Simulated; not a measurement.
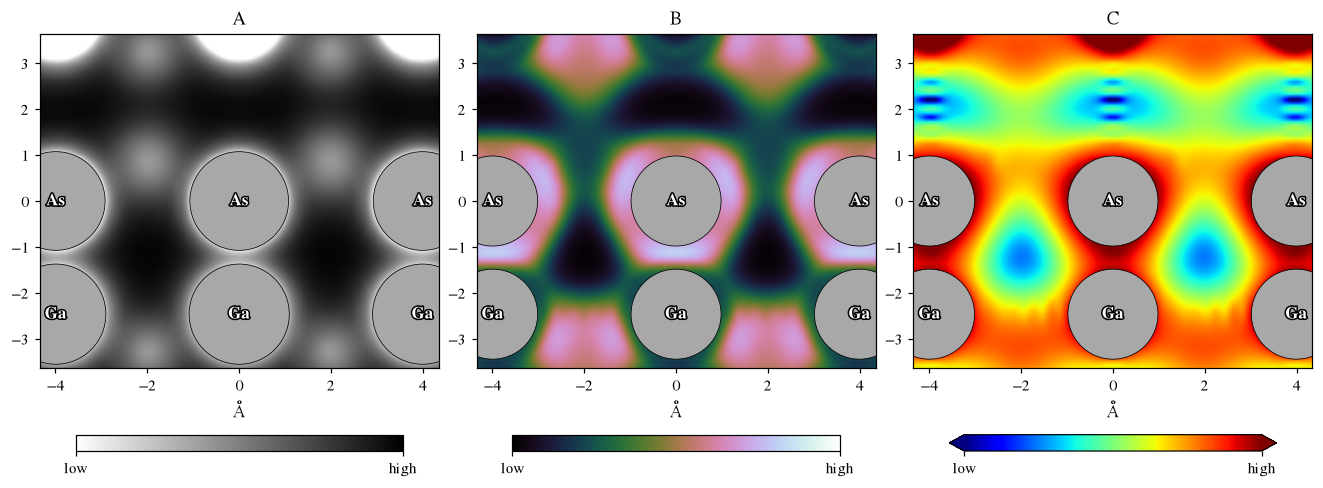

GaAs: 3 fields on the (100) plane of the conventional cell, with unlabelled colour scales. Grey discs cover the atomic cores.

Space group P6₃mc; a structure from a database of computed crystals, not necessarily the ambient phase.

Level of theory: Kohn-Sham DFT of a periodic cell, HSE03, built-in PAW.

Which field does each panel show? The fields are: electron localisation function, electrostatic potential energy of an electron and valence pseudo-density.

Panel A: electrostatic potential energy of an electron (low next to the atoms, rising into the space between them). Panel B: electron localisation function. Panel C: valence pseudo-density. From the grid: Ga–As (2.46 Å): ρ at the midpoint is about 0.51 e/Å³, with its minimum of 0.43 e/Å³ about 1.1 Å from Ga; the ELF peaks at about 0.80 between the atoms, as expected for a shared electron pair.

Run time: the HSE03 band structure behind this (4 atoms in its input) took 8.6 min of wall time on 2 threads of Intel Xeon at 2.5 GHz (Skylake/Cascade Lake), with a peak memory of 0.99 GiB. The host was shared, so the time is rough. The program was a development build.
